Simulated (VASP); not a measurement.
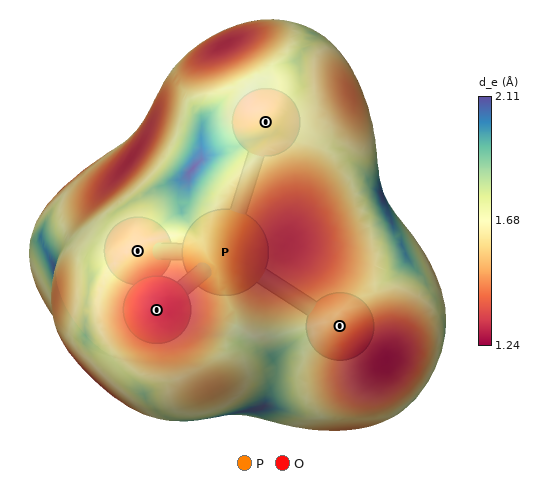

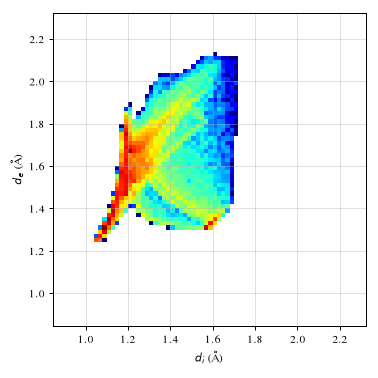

Hirshfeld surface computed for one PO$_{4}$ unit (covalently bonded non-metal atoms) in LuPO4 (I4_1/a, No. 88), coloured by d_e. The second picture is its fingerprint plot, coloured by area on a logarithmic scale (blue little, red much).

The surface is where the fragment's share of the procrystal density (the sum of the densities of spherically averaged neutral Hartree-Fock atoms) equals one half. d_i and d_e are the distances from the surface to the nearest nucleus inside and outside. From Rb on the atoms have core potentials, so only their outer electrons count.

Source of the atomic positions: a cell listed in the Materials Project, as set up for an electronic-structure calculation.

```
Lu P O
1.0
     4.77948    0.00000    0.00000
     0.00000    4.77948    0.00000
     0.00000    0.00000   11.04810
Lu P O
4 4 16
Direct
  0.00000 0.50000 0.25000
  0.00000 0.00000 0.00000
  0.50000 0.00000 0.75000
  0.50000 0.50000 0.50000
  0.50000 0.00000 0.25000
  0.50000 0.50000 0.00000
  0.00000 0.50000 0.75000
  0.00000 0.00000 0.50000
  0.13206 0.75563 0.42558
  0.74437 0.13206 0.17558
  0.74437 0.63206 0.07442
  0.25563 0.86794 0.17558
  0.25563 0.36794 0.07442
  0.63206 0.75563 0.32442
  0.86794 0.24437 0.42558
  0.36794 0.24437 0.32442
  0.63206 0.25563 0.92558
  0.24437 0.63206 0.67558
  0.24437 0.13206 0.57442
  0.75563 0.36794 0.67558
  0.75563 0.86794 0.57442
  0.13206 0.25563 0.82442
  0.36794 0.74437 0.92558
  0.86794 0.74437 0.82442
```

### What is the shortest distance from the fragment to an atom outside it?

O–Lu, 2.29 Å.

### How is the surface shared among contacts (nearest atom inside ··· nearest atom outside)?

O···O 58 %, O···Lu 38 %, P···O 2.6 %, O···P 1.9 %. The surface faces 20 neighbours with more than 2 % of its area each: 12 O + 8 Lu.

### Give the size and shape of the surface.

It encloses about 39.3 Å³, has an area of about 62 Å² and a globularity of 0.91 (1 for a sphere).

### Where does the fingerprint reach closest to the origin?

The smallest d_i + d_e is about 2.3 Å, which belongs to the shortest contact, O···Lu at 2.29 Å; d_e runs from 1.24 to 2.11 Å.

The PBE single point behind this (12 atoms in its input) took 10 min of wall time on one MPI rank of Intel Xeon 6975P-C (Granite Rapids). Launch command: `mpirun -np 1 vasp_std > vasp.out`. The host was shared, so the time is rough.
